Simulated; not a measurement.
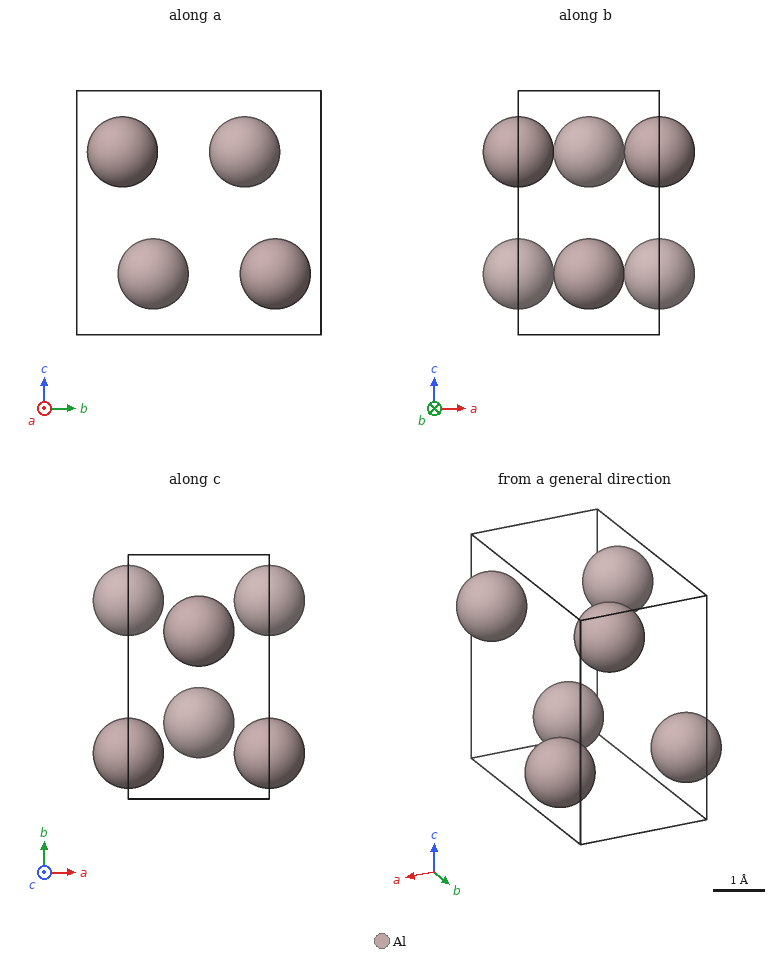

An orthographic spheres-only view of the structure, along the a axis, along the b axis, along the c axis and from a general direction. The wireframe shows the conventional unit cell.

### Count the atoms in the cell.

4 (aluminium), counting shared atoms by their share.

### To which lattice type does it belong?

Base-centred orthorhombic.

### Identify the space group.

Cmcm (No. 63), with Al on 4c.

The initial geometry was a structure listed in the Materials Project. The cell was then strained or its atoms displaced on purpose. The program was used for an electronic-structure calculation on it.

Run time: the PBE+D3(BJ) single point behind this (2 atoms in its input) took 2.6 s of wall time on one thread of AMD EPYC 9R45 (Zen 5), with a peak memory of 0.42 GiB. The host was shared, and the program was a development build.
